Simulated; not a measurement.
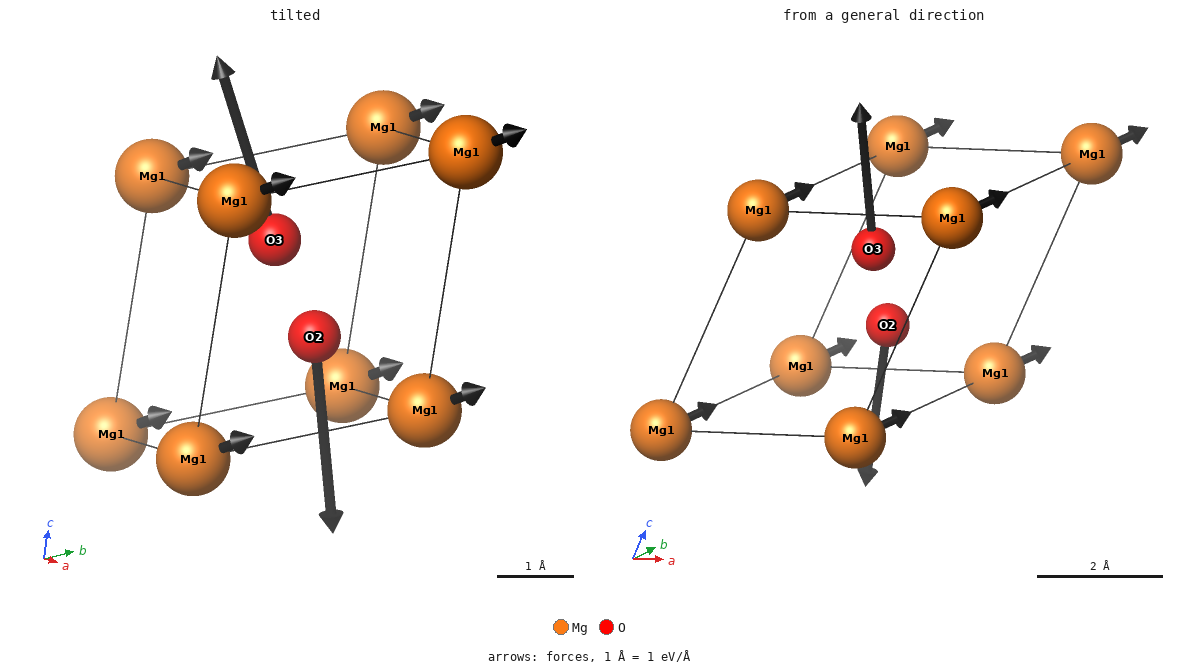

Shown here is a spheres-only view of the crystal, taken slightly off an axis and from a general direction. Lines trace the edges of the cell (the run's own, in a reduced setting). The arrows are the computed forces on the atoms.

System: MgO$_{2}$. Electronic-structure method: unnamed code, DFT r2SCAN, scalar-relativistic, plane waves, PAW. Parameters: plane waves up to 500 eV, k-points about 0.19 Å⁻¹ apart, Gaussian smearing of 0.05 eV, no spin polarisation.

**Has this structure been optimised to equilibrium?**

No. The atoms still feel forces of up to about 2.5 eV/Å, far above a usual threshold of 0.01 to 0.03 eV/Å.

**How big are the forces on each element on average?**

Mean magnitudes: about Mg 0.58 eV/Å, O 2.4 eV/Å.

The model was built from a structure listed in the Materials Project. The cell was then strained or its atoms displaced on purpose. A calculation with the program used it as input.

The r2SCAN single point behind this (3 atoms in its input) needed 2.1 min (wall time) on one thread of AMD EPYC (Zen 3), with a peak memory of 0.9 GiB. The host was shared, and the program was a development build.
